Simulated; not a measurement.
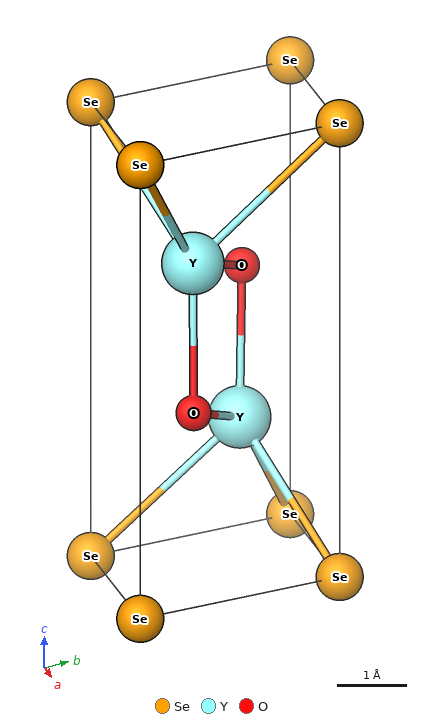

Drawn in the ball-and-stick manner and seen slightly off an axis. The unit cell is drawn as a box.

Contacts drawn as bonds: O–Y up to 2.83 Å, Se–Y up to 3.71 Å (cut-off distances).

What ratio of elements does the structure have?

Y2SeO2. The cell holds 2 Y, 1 Se, 2 O, counting shared atoms by their share.

What extended units do the bonds make?

The bonds build a three-dimensional framework.

Name the symmetric structure of which this is a distorted version.

It is a distorted form of a primitive hexagonal structure, space group P-3m1 (No. 164) within 0.25 Å: La₂O₂S type.

Starting structure: a structure listed in the Materials Project. Earlier steps of the study may have refined or changed the cell and positions. It was run through an electronic-structure code as a DFT input.

Run time: the PBE single point behind this (5 atoms in its input) needed 7.5 s of wall time on one thread (processor not recorded). The program was a development build.
